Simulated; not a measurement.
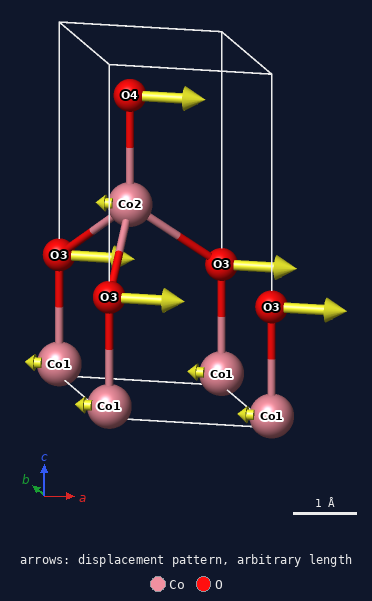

Normal modes of solid CoO at 1.02 times its rest volume, at the zone centre. The optical levels lie at 138 (×2), 304 (×2), 367, 408 (×2), 579, 590 cm⁻¹. One mode is drawn. The yellow arrows are the displacements of the atoms (eigenvector over the root of the mass), of arbitrary overall length and sign. Style: ball-and-stick. Shown: the cell of the calculation, slightly off an axis.

Computed with DFT LDA, scalar-relativistic, plane waves, PAW. (plane-wave cutoff 420 eV; k-point mesh 18 × 18 × 8; occupations gaussian; smearing width 0.2 eV; collinear spin)

The frequencies depend somewhat on the k-mesh and the smearing.

**To which level does it belong?**

The level at 304 cm⁻¹. This is the E₁ mode (doubly degenerate; one member of the set is drawn), optical level 2 of 6, counted from below, infrared- and Raman-active by symmetry. The O sublattice moves against the Co sublattice, along a; the kinetic energy is shared as O 79 %, Co 21 %. In this calculation the crystal has no gap, so free carriers would screen its infrared response.

Timing: the LDA phonon run behind this took 5.6 min of wall time on 2 threads of AMD EPYC 9R45 (Zen 5), with a peak memory of 3.6 GiB. Command: `dft run input.yaml --threads 2 --pin off --max-ram 6144MiB --backend cpu --events-out ev --progress --plain --runs-dir out`. The host was shared with other jobs. The program was a development build.
